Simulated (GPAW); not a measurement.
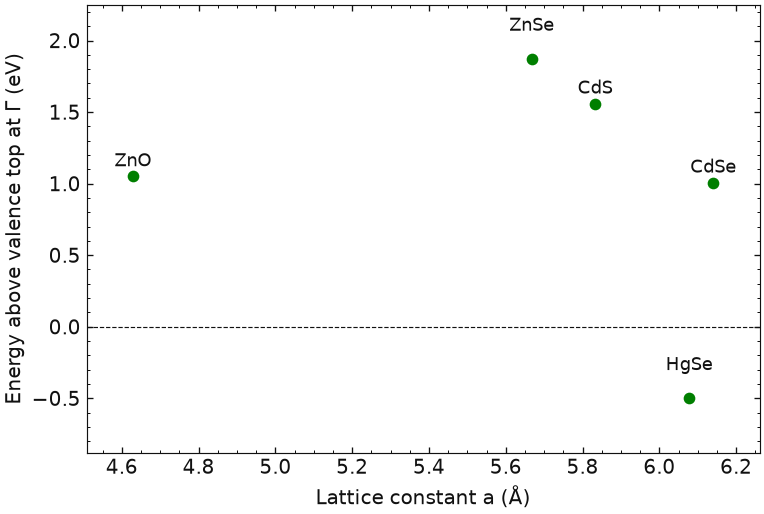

Lowest conduction level at Γ, counted from the valence-band top at Γ, for five zincblende crystals against the lattice constant, each in its database cell. A negative value at Γ means that the s-like level, then filled, lies under the p-like triplet: the bands are inverted and there is no gap. All by GPAW with r2SCAN, without spin-orbit coupling, no moments; potentials: GPAW PAW data sets (gpaw-data 1.2.1).

Q: Does the value at Γ follow the lattice constant?

A: No: there is no clear trend (correlation −0.26). More than one element changes from compound to compound, so size isn't the only cause. The lowest value is −0.50 eV (HgSe) and the highest 1.87 eV (ZnSe).

```
compound  a (Å)  k mesh  Γ (eV)
     ZnO  4.629   5×5×5    1.05
    ZnSe  5.668   8×8×8    1.87
     CdS  5.833   8×8×8    1.56
    HgSe  6.078   8×8×8   −0.50
    CdSe  6.141   8×8×8    1.01
```

The PAW data sets were made with another functional. Spin-orbit coupling is left out, which matters for Hg and Se. LDA, GGA and most meta-GGA functionals understate gaps. ZnO: the k mesh is coarse, so the values aren't converged. ZnO: energy and the plain gap are those of the semilocal run; the hybrids' values are one shot on its orbitals and mesh. The usual form of ZnO is wurtzite. The usual form of CdS is wurtzite, though both occur. The usual form of CdSe is wurtzite, though both occur. The cells are as the databases list them, so they lie at different pressures for this functional.

Run times: 5 timed runs behind this (inputs of 2 atoms) needed 95 s to 4 min of wall time each (median 2.7 min), on one thread of various Arm Neoverse and Intel Xeon processors. The hosts were shared, so the times are rough.
